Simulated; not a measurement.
**What a change does: single-point calculation on InGaN2**

System: InGaN2 (4 atoms in the cell).
Method of run 1: DFT PBEsol, scalar-relativistic, plane waves, PAW, no spin polarisation.

The structure derives from a Materials Project entry. Text and figures count atoms from 1; the logs count them from 0 in places.

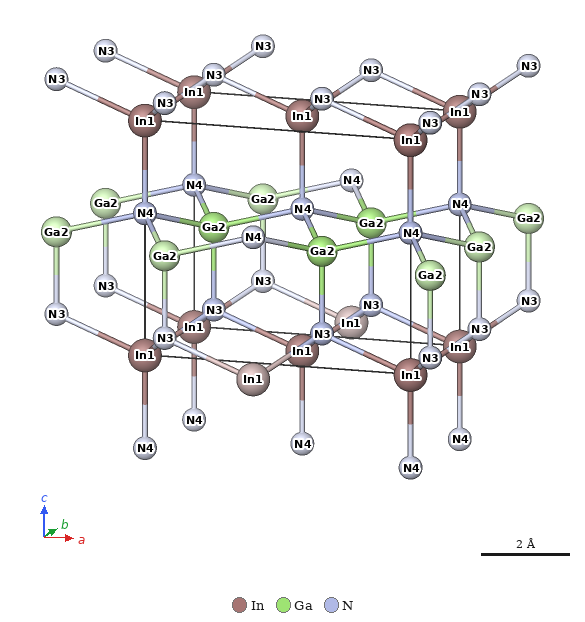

Figure 1. The structure as given in the input (ball-and-stick view of the cell 2 times as large as that of the calculation, set on its symmetry axes, seen slightly off an axis; neighbours outside the cell are drawn fainter; atoms are numbered from 1 in the order of the input).

**Input file, run 1**
```yaml
crystal:
  lattice:
    - [3.3535558111, 0.0, 0.0]
    - [-1.6767779056, 3.2309942846, 0.0]
    - [0.0, 0.0, 5.4997131162]
  atoms:
    - { symbol: In, position: [0.0, 0.0, 0.9971100051] }
    - { symbol: Ga, position: [0.6666666667, 0.3333333333, 0.4959163618] }
    - { symbol: "N", position: [0.6666666667, 0.3333333333, 0.1460088809] }
    - { symbol: "N", position: [0.0, 0.0, 0.6025637522] }
basis:
  ecutwfc: 420
kpoints:
  mp_grid: { grid: [12, 12, 6] }
hamiltonian:
  xc: pbesol
scf:
  occupations: { method: gaussian, width: 0.03 }
output:
  forces: true
  stress: true
  eigenvalues: true
```

Launched with:
```bash
dft run input.yaml --threads 1 --pin off --max-ram 2560MiB --backend cpu --events-out ev --progress --plain --runs-dir out
```

Hardware: 1 thread of Intel Xeon (Granite Rapids), 176 GiB of memory available, shared host.

**Output, shortened to warnings, some set-up lines, iterations and results (run 1)**
```
Basis set: ecut = 420 eV, 1157 PW (Γ), exchange–correlation on 48×50×80 points (8 copies of the dense FFT grid, shifted against one another)
Symmetry: 2 space group operations
k-points: 242 of 864 (time reversal used)
Initial density: superposition of atomic densities (neutral atoms: chi_scale 0, normalization atom), corrected by the library's trained network
[...]
SCF iter   1: F=—  HF=-10025.946398 eV  |F-HF|=—  |Δ(HF+E_count)|=         —  Δρ=1.33e-2  dr2=1.16e-1  ethr=1.77e-3  ⟨swp⟩=5.9  Hψ=23177  notcnv=0
SCF iter   2: F=—  HF=-10025.917603 eV  |F-HF|=—  |Δ(HF+E_count)|=   2.88e-2  Δρ=2.42e-3  dr2=2.32e-3  ethr=3.22e-4  ⟨swp⟩=2.0  Hψ=9039  notcnv=0
SCF iter   3: F=—  HF=-10025.917242 eV  |F-HF|=—  |Δ(HF+E_count)|=   3.62e-4  Δρ=1.04e-3  dr2=6.02e-4  ethr=6.44e-6  ⟨swp⟩=2.3  Hψ=8401  notcnv=0
SCF iter   4: F=—  HF=-10025.917242 eV  |F-HF|=—  |Δ(HF+E_count)|=   5.65e-8  Δρ=6.68e-4  dr2=2.98e-4  ethr=1.67e-6  ⟨swp⟩=2.6  Hψ=9491  notcnv=0
SCF iter   5: F=—  HF=-10025.917197 eV  |F-HF|=—  |Δ(HF+E_count)|=   4.41e-5  Δρ=1.66e-4  dr2=2.36e-5  ethr=8.28e-7  ⟨swp⟩=3.0  Hψ=9678  notcnv=0
SCF iter   6: F=—  HF=-10025.917204 eV  |F-HF|=—  |Δ(HF+E_count)|=   6.94e-6  Δρ=6.11e-5  dr2=2.36e-6  ethr=6.54e-8  ⟨swp⟩=2.6  Hψ=9841  notcnv=0
SCF iter   7: F=—  HF=-10025.917206 eV  |F-HF|=—  |Δ(HF+E_count)|=   1.50e-6  Δρ=2.74e-5  dr2=4.21e-7  ethr=6.55e-9  ⟨swp⟩=2.0  Hψ=9681  notcnv=0
SCF iter   8: F=-10025.917206 eV  HF=-10025.917206 eV  |F-HF|=2.29e-8  |Δ(HF+E_count)|=   1.31e-7  Δρ=6.28e-6  dr2=2.36e-8  ethr=2.78e-10  ⟨swp⟩=5.9  Hψ=24087  notcnv=0
SCF 1 converged in 8 iterations: F = -10025.917206 eV  dr2 = 2.36e-8
SCF converged after 8 iterations
Free energy (F): -10025.917206 eV
Harris-Foulkes:  -10025.917206 eV  (|F-HF|=2.29e-8)
Internal energy: -10025.917162 eV  (E = F + TS)
E sigma→0 (E₀):  -10025.917184 eV
Entropy (-TS):   -0.000044 eV (-0.011 meV/atom)
Fermi energy:    8.238854 eV
--- Per-component energies (eV) ---
  E_band       = -60.637563
  E_kinetic    = 611.592128
  E_local      = -3414.181789  (includes V_loc(G=0)·N_el)
  E_nonlocal   = 891.133841
  E_hartree    = 1459.330852
  E_xc         = -396.440123
  E_vxc        = -304.357731  (∫ρ·V_xc dr)
  E_paw        = -6284.967025  (= ΣΔE_a)
  E_vpaw       = -763.486521  (= ΣTr[D̂ρ^β])
  E_aug_tail   = 0.000095  (compensation charges beyond the density's cutoff)
  E_ewald      = -2893.540220
  E_core_change = 1.155078  (= ΣΔE_core)
  E_smearing   = -0.000044  (= −TS)
  E_closure    = 0.000000  (closes the sum)
  Σ components = -10025.917206   (vs F -10025.917206, Δ=0.00e0)
--- Forces (eV/Å), atoms counted from 1 ---
  atom   1  In     0.00000000    -0.51507354     0.60937310
  atom   2  Ga     0.00000000    -0.25319365     0.05424157
  atom   3  N     -0.00000000     0.66242018    -0.54438948
  atom   4  N     -0.00000000     0.10583324    -0.11922228
  max |Σ_I F_I| component: 1.38e-5 eV/Å
--- Stress (GPa, compression-positive) ---
       -6.501724       0.000000      -0.000000
        0.000000     -23.202534       1.013988
       -0.000000       1.013988      -4.965319
  P = ⅓ Tr σ = -11.5565 GPa (-115.565 kbar)
```

For run 2 the input was changed thus:
```diff
-  mp_grid: { grid: [12, 12, 6] }
+  mp_grid: { grid: [12, 12, 6], shift: [0.5, 0.5, 0.5] }
+  mixing: { algorithm: anderson, beta: 0.9, ndim: 16 }
```

How does run 2 compare with run 1?

The free energy of run 2 is 0.04 meV per atom lower, which comes mainly from the change of mesh; a solver setting shouldn't move a converged energy. The gap on the mesh goes from 0.03 to 0.50 eV. The SCF takes 9 iterations against 8. The irreducible k-points go from 242 to 432. On the same kind of shared host run 2 took about 2.3 times as long.

**Output, shortened to warnings, some set-up lines, iterations and results (run 2)**
```
Warning: crystal.symmetry: narrowed to the stabiliser of the k-point mesh — unitary ops 2 → 1; excluded 1 operation that carries a point of the 12×12×6 mesh (shift [0.5, 0.5, 0.5]) off the mesh (the run samples exactly the mesh kpoints.mp_grid names, as under crystal.symmetry.detect: false, and its converged state has the mesh's symmetry, not the crystal's; ε∞, the Born charges and the force …
Basis set: ecut = 420 eV, 1157 PW (Γ), exchange–correlation on 48×50×80 points (8 copies of the dense FFT grid, shifted against one another)
Symmetry: 1 space group operations
k-points: 432 of 864 (time reversal used)
Initial density: superposition of atomic densities (neutral atoms: chi_scale 0, normalization atom), corrected by the library's trained network
[...]
SCF iter   1: F=—  HF=-10025.946492 eV  |F-HF|=—  |Δ(HF+E_count)|=         —  Δρ=1.33e-2  dr2=1.16e-1  ethr=1.77e-3  ⟨swp⟩=5.8  Hψ=41373  notcnv=0
SCF iter   2: F=—  HF=-10026.030642 eV  |F-HF|=—  |Δ(HF+E_count)|=   8.42e-2  Δρ=2.60e-2  dr2=4.53e-1  ethr=3.22e-4  ⟨swp⟩=3.0  Hψ=24145  notcnv=0  κ⁻¹=1.0e0(r=1)
SCF iter   3: F=—  HF=-10025.919147 eV  |F-HF|=—  |Δ(HF+E_count)|=   1.11e-1  Δρ=3.04e-3  dr2=6.85e-3  ethr=3.22e-4  ⟨swp⟩=2.9  Hψ=19578  notcnv=0  κ⁻¹=4.6e-2(r=2)
SCF iter   4: F=—  HF=-10025.917821 eV  |F-HF|=—  |Δ(HF+E_count)|=   1.33e-3  Δρ=1.62e-3  dr2=2.22e-3  ethr=1.90e-5  ⟨swp⟩=3.0  Hψ=20852  notcnv=0  κ⁻¹=1.2e-2(r=3)
SCF iter   5: F=—  HF=-10025.917380 eV  |F-HF|=—  |Δ(HF+E_count)|=   4.41e-4  Δρ=2.12e-4  dr2=4.06e-5  ethr=6.16e-6  ⟨swp⟩=2.4  Hψ=14045  notcnv=0  κ⁻¹=7.0e-4(r=4)
SCF iter   6: F=—  HF=-10025.917364 eV  |F-HF|=—  |Δ(HF+E_count)|=   1.64e-5  Δρ=6.41e-5  dr2=3.87e-6  ethr=1.13e-7  ⟨swp⟩=2.0  Hψ=17440  notcnv=0  κ⁻¹=6.5e-5(r=5)
SCF iter   7: F=—  HF=-10025.917363 eV  |F-HF|=—  |Δ(HF+E_count)|=   1.09e-6  Δρ=2.17e-5  dr2=2.15e-7  ethr=1.07e-8  ⟨swp⟩=2.1  Hψ=16249  notcnv=0  κ⁻¹=3.2e-6(r=6)
SCF iter   8: F=—  HF=-10025.917362 eV  |F-HF|=—  |Δ(HF+E_count)|=   1.07e-7  Δρ=1.12e-5  dr2=5.98e-8  ethr=2.78e-10  ⟨swp⟩=5.4  Hψ=43135  notcnv=0  κ⁻¹=6.1e-7(r=7)
SCF iter   9: F=-10025.917362 eV  HF=-10025.917362 eV  |F-HF|=1.83e-8  |Δ(HF+E_count)|=   4.75e-8  Δρ=3.85e-6  dr2=7.65e-9  ethr=1.66e-10  ⟨swp⟩=4.0  Hψ=34634  notcnv=0
SCF 1 converged in 9 iterations: F = -10025.917362 eV  dr2 = 7.65e-9
SCF converged after 9 iterations
Stability not checked: this state was not tested for a lower state beside it, because the mixer in use, unlike msr1, does not test its closes by its own steps (another_mixer; see scf.mixing.algorithm and scf.lower_state_search)
Free energy (F): -10025.917362 eV
Harris-Foulkes:  -10025.917362 eV  (|F-HF|=1.83e-8)
Internal energy: -10025.917362 eV  (E = F + TS)
E sigma→0 (E₀):  -10025.917362 eV
Fermi energy:    8.382151 eV
--- Per-component energies (eV) ---
  E_band       = -60.635655
  E_kinetic    = 611.593807
  E_local      = -3414.189275  (includes V_loc(G=0)·N_el)
  E_nonlocal   = 891.133490
  E_hartree    = 1459.338944
  E_xc         = -396.437936
  E_vxc        = -304.355131  (∫ρ·V_xc dr)
  E_paw        = -6284.971345  (= ΣΔE_a)
  E_vpaw       = -763.492718  (= ΣTr[D̂ρ^β])
  E_aug_tail   = 0.000095  (compensation charges beyond the density's cutoff)
  E_ewald      = -2893.540220
  E_core_change = 1.155078  (= ΣΔE_core)
  E_smearing   = -0.000000  (= −TS)
  E_closure    = 0.000000  (closes the sum)
  Σ components = -10025.917362   (vs F -10025.917362, Δ=0.00e0)
--- Forces (eV/Å), atoms counted from 1 ---
  atom   1  In     0.00009849    -0.51438363     0.61159539
  atom   2  Ga    -0.00002297    -0.25356239     0.05241848
  atom   3  N     -0.00012015     0.66201568    -0.54449758
  atom   4  N      0.00004462     0.10594651    -0.11951466
  max |Σ_I F_I| component: 1.62e-5 eV/Å
--- Stress (GPa, compression-positive) ---
       -6.502470       0.000009      -0.000146
        0.000009     -23.217112       1.012258
       -0.000146       1.012258      -4.976977
  P = ⅓ Tr σ = -11.5655 GPa (-115.655 kbar)
```

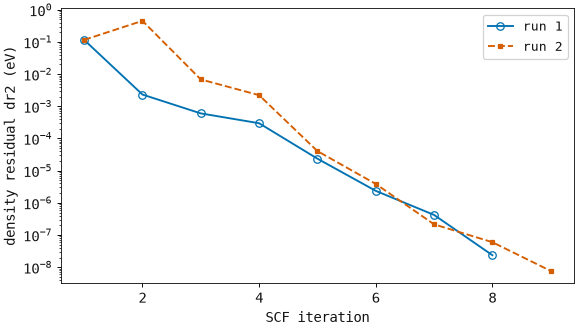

Figure 2. Convergence of the two runs: density residual dr2 against the SCF iteration. Run 1 takes 8 iterations in all, and run 2 takes 9.

**The two runs side by side**

| quantity | run 1 | run 2 |
| --- | --- | --- |
| outcome | converged | converged |
| free energy per atom (eV) | −2506.4793 | −2506.4793 |
| gap on the mesh (eV) | 0.03 | 0.50 |
| pressure (GPa) | −11.56 | −11.57 |
| largest force (eV/Å) | 0.857 | 0.857 |
| SCF iterations | 8 | 9 |
| irreducible k-points | 242 | 432 |
| plane waves at Γ | 1157 | 1157 |
| wall time (shared host) | 26 s | 58 s |

For run 2: Warnings: the k-point mesh lowers the symmetry that the run can use.
